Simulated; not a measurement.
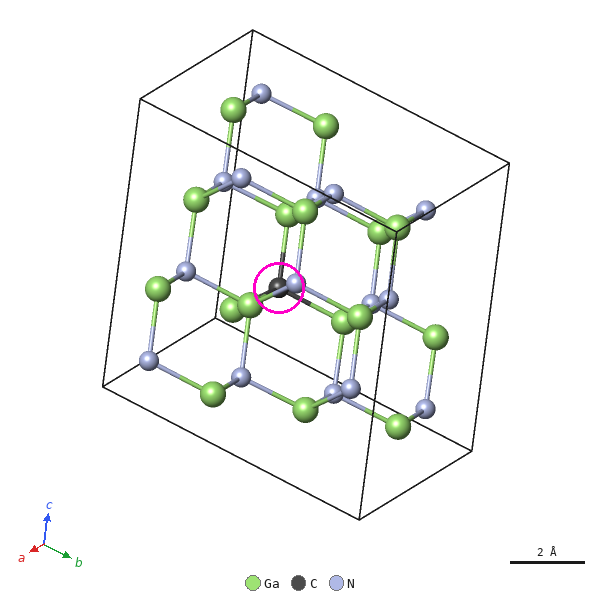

Structure drawing (ball-and-stick), viewed slightly off an axis. The supercell is drawn as a box. The host is GaN, in a cell of 32 sites, and the cell carries a charge of +1. A ring marks the defect's site.

### What imperfection does the supercell contain?

Carbon on a nitrogen site (a substitutional impurity). It is bonded to four Ga in a tetrahedral arrangement at about 2.0 Å.

The atoms were relaxed in the host's cell with DFT PBE, scalar-relativistic, plane waves, PAW.

Run time: the PBE relaxation behind this (32 atoms in its input) took 62 s on 4 threads of Arm Neoverse V1, with a peak memory of 1.5 GiB. The machine was shared, and the program was a development build.
